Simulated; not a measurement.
# Ca: one change and its effect

System: Ca (Pm-3m, 1 atom in the cell).
Method of the first run: DFT PBE, scalar-relativistic, plane waves, PAW, no spin polarisation.

The structure was made by swapping elements on the sites of another compound; it need not be a known phase. Text and figures count atoms from 1; the logs count them from 0 in places.

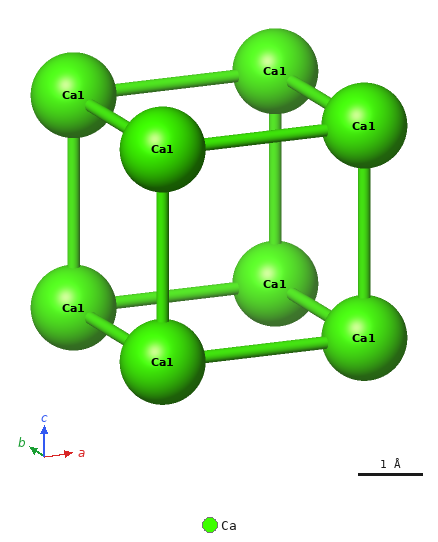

The structure as given in the input (ball-and-stick view of the cell of the calculation, seen slightly off an axis; atoms are numbered from 1 in the order of the input).

**The input, the first run**
```yaml
crystal:
  lattice:
    - [3.4784760239, 0.0, 0.0]
    - [0.0, 3.4784760239, 0.0]
    - [0.0, 0.0, 3.4784760239]
  atoms:
    - { symbol: Ca, position: [0.0, 0.0, 0.0] }
basis:
  ecutwfc: 420
kpoints:
  mp_grid: { grid: [6, 6, 6] }
hamiltonian:
  xc: pbe
scf:
  occupations: { method: gaussian, width: 0.1 }
output:
  forces: true
  stress: true
  eigenvalues: true
```

Launched with:
```bash
dft run input.yaml --threads 1 --pin off --max-ram 1331MiB --backend cpu --events-out ev --progress --plain --runs-dir out
```

Hardware: 1 thread of an x86-64 CPU, shared host.

**Output, shortened to warnings, some set-up lines, iterations and results (the first run)**
```
Basis set: ecut = 420 eV, 799 PW (Γ), exchange–correlation on 48×48×48 points (8 copies of the dense FFT grid, shifted against one another)
Symmetry: 48 space group operations
k-points: 20 of 216
Initial density: superposition of atomic densities (neutral atoms: chi_scale 0, normalization atom), corrected by the library's trained network
[...]
SCF iter   1: F=—  HF=-1816.474198 eV  |F-HF|=—  |Δ(HF+E_count)|=         —  Δρ=1.76e-3  dr2=3.02e-3  ethr=1.77e-3  ⟨swp⟩=5.8  Hψ=1415  notcnv=0
SCF iter   2: F=—  HF=-1816.473537 eV  |F-HF|=—  |Δ(HF+E_count)|=   6.61e-4  Δρ=7.84e-4  dr2=3.60e-4  ethr=3.02e-5  ⟨swp⟩=1.4  Hψ=380  notcnv=0
SCF iter   3: F=—  HF=-1816.473560 eV  |F-HF|=—  |Δ(HF+E_count)|=   2.35e-5  Δρ=1.77e-4  dr2=1.94e-5  ethr=3.60e-6  ⟨swp⟩=1.2  Hψ=182  notcnv=0
SCF iter   4: F=—  HF=-1816.473542 eV  |F-HF|=—  |Δ(HF+E_count)|=   1.86e-5  Δρ=2.81e-5  dr2=1.89e-7  ethr=1.94e-7  ⟨swp⟩=1.6  Hψ=192  notcnv=0
SCF iter   5: F=-1816.473542 eV  HF=-1816.473542 eV  |F-HF|=2.39e-10  |Δ(HF+E_count)|=   2.08e-7  Δρ=1.68e-6  dr2=1.19e-9  ethr=1.89e-9  ⟨swp⟩=2.4  Hψ=238  notcnv=0
SCF iter   6: F=-1816.473542 eV  HF=-1816.473542 eV  |F-HF|=3.41e-12  |Δ(HF+E_count)|=  7.50e-12  Δρ=1.35e-7  dr2=1.95e-12  ethr=1.19e-11  ⟨swp⟩=1.9  Hψ=542  notcnv=0
SCF 1 converged in 6 iterations: F = -1816.473542 eV  dr2 = 1.95e-12
SCF converged after 6 iterations
Free energy (F): -1816.473542 eV
Harris-Foulkes:  -1816.473542 eV  (|F-HF|=3.41e-12)
Internal energy: -1816.466585 eV  (E = F + TS)
E sigma→0 (E₀):  -1816.470063 eV
Entropy (-TS):   -0.006957 eV (-6.957 meV/atom)
Fermi energy:    4.690467 eV
--- Per-component energies (eV) ---
  E_band       = -177.123348
  E_kinetic    = 275.991946
  E_local      = -866.560954  (includes V_loc(G=0)·N_el)
  E_nonlocal   = 63.818035
  E_hartree    = 291.818382
  E_xc         = -135.974493
  E_vxc        = -169.496163  (∫ρ·V_xc dr)
  E_paw        = -858.289703  (= ΣΔE_a)
  E_vpaw       = -64.512955  (= ΣTr[D̂ρ^β])
  E_aug_tail   = -0.000006  (compensation charges beyond the density's cutoff)
  E_ewald      = -587.269792
  E_smearing   = -0.006957  (= −TS)
  E_closure    = 0.000000  (closes the sum)
  Σ components = -1816.473542   (vs F -1816.473542, Δ=0.00e0)
--- Forces (eV/Å), atoms counted from 1 ---
  atom   1  Ca     0.00000000     0.00000000     0.00000000
  max |Σ_I F_I| component: 2.05e-32 eV/Å
--- Stress (GPa, compression-positive) ---
        0.671849       0.000000       0.000000
        0.000000       0.671849       0.000000
        0.000000       0.000000       0.671849
  P = ⅓ Tr σ = 0.6718 GPa (6.718 kbar)
```

For the second run the input was changed thus:
```diff
-  mp_grid: { grid: [6, 6, 6] }
+  mp_grid: { grid: [12, 12, 12] }
```

Predict how the results change.

The free energy of the second run is 5.2 meV per atom higher, which measures how much it depends on this numerical setting. The pressure goes from 0.67 to 0.31 GPa. The number of SCF iterations is the same. The irreducible k-points go from 20 to 84.

**Output, shortened to warnings, some set-up lines, iterations and results (the second run)**
```
Basis set: ecut = 420 eV, 799 PW (Γ), exchange–correlation on 48×48×48 points (8 copies of the dense FFT grid, shifted against one another)
Symmetry: 48 space group operations
k-points: 84 of 1728
Initial density: superposition of atomic densities (neutral atoms: chi_scale 0, normalization atom), corrected by the library's trained network
[...]
SCF iter   1: F=—  HF=-1816.468241 eV  |F-HF|=—  |Δ(HF+E_count)|=         —  Δρ=1.86e-3  dr2=2.53e-3  ethr=1.77e-3  ⟨swp⟩=5.7  Hψ=6079  notcnv=0
SCF iter   2: F=—  HF=-1816.468308 eV  |F-HF|=—  |Δ(HF+E_count)|=   6.69e-5  Δρ=1.28e-3  dr2=1.28e-3  ethr=2.53e-5  ⟨swp⟩=1.1  Hψ=1437  notcnv=0
SCF iter   3: F=—  HF=-1816.468368 eV  |F-HF|=—  |Δ(HF+E_count)|=   6.04e-5  Δρ=3.64e-4  dr2=1.29e-4  ethr=1.28e-5  ⟨swp⟩=1.2  Hψ=775  notcnv=0
SCF iter   4: F=—  HF=-1816.468332 eV  |F-HF|=—  |Δ(HF+E_count)|=   3.58e-5  Δρ=8.05e-5  dr2=1.21e-6  ethr=1.29e-6  ⟨swp⟩=2.2  Hψ=942  notcnv=0
SCF iter   5: F=—  HF=-1816.468309 eV  |F-HF|=—  |Δ(HF+E_count)|=   2.32e-5  Δρ=1.70e-5  dr2=2.34e-7  ethr=1.21e-8  ⟨swp⟩=2.5  Hψ=1138  notcnv=0
SCF iter   6: F=-1816.468309 eV  HF=-1816.468309 eV  |F-HF|=4.97e-9  |Δ(HF+E_count)|=   1.07e-7  Δρ=2.87e-6  dr2=6.32e-9  ethr=1.00e-9  ⟨swp⟩=4.9  Hψ=3518  notcnv=0
SCF 1 converged in 6 iterations: F = -1816.468309 eV  dr2 = 6.32e-9
SCF converged after 6 iterations
Free energy (F): -1816.468309 eV
Harris-Foulkes:  -1816.468309 eV  (|F-HF|=4.97e-9)
Internal energy: -1816.463596 eV  (E = F + TS)
E sigma→0 (E₀):  -1816.465952 eV
Entropy (-TS):   -0.004714 eV (-4.714 meV/atom)
Fermi energy:    4.892972 eV
--- Per-component energies (eV) ---
  E_band       = -176.891607
  E_kinetic    = 276.101028
  E_local      = -866.894009  (includes V_loc(G=0)·N_el)
  E_nonlocal   = 63.826268
  E_hartree    = 292.055115
  E_xc         = -135.989960
  E_vxc        = -169.517171  (∫ρ·V_xc dr)
  E_paw        = -858.292239  (= ΣΔE_a)
  E_vpaw       = -64.515428  (= ΣTr[D̂ρ^β])
  E_aug_tail   = -0.000006  (compensation charges beyond the density's cutoff)
  E_ewald      = -587.269792
  E_smearing   = -0.004714  (= −TS)
  E_closure    = 0.000000  (closes the sum)
  Σ components = -1816.468309   (vs F -1816.468309, Δ=0.00e0)
--- Forces (eV/Å), atoms counted from 1 ---
  atom   1  Ca     0.00000000     0.00000000     0.00000000
  max |Σ_I F_I| component: 1.64e-32 eV/Å
--- Stress (GPa, compression-positive) ---
        0.314615       0.000000       0.000000
       -0.000000       0.314615       0.000000
        0.000000       0.000000       0.314615
  P = ⅓ Tr σ = 0.3146 GPa (3.146 kbar)
```

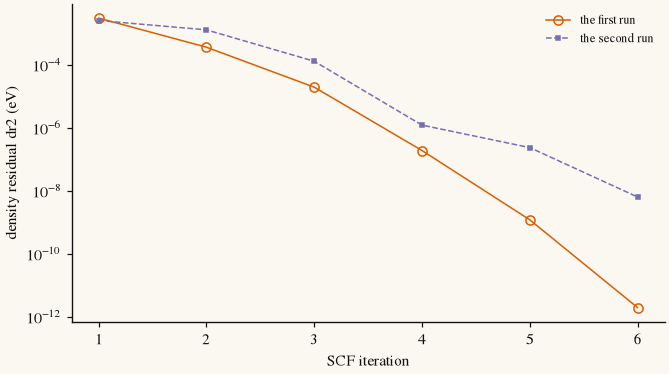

Convergence of the two runs: density residual dr2 against the SCF iteration. The first run takes 6 iterations in all, and the second run takes 6.

**The two runs side by side**

| quantity | the first run | the second run |
| --- | --- | --- |
| outcome | converged | converged |
| free energy per atom (eV) | −1816.4735 | −1816.4683 |
| energy per atom, smearing taken to zero (eV) | −1816.4701 | −1816.4660 |
| gap on the mesh (eV) | 0.00 | 0.00 |
| pressure (GPa) | 0.67 | 0.31 |
| largest force (eV/Å) | 0.000 | 0.000 |
| SCF iterations | 6 | 6 |
| irreducible k-points | 20 | 84 |
| plane waves at Γ | 799 | 799 |
| wall time (shared host) | 1.5 s | 4 s |
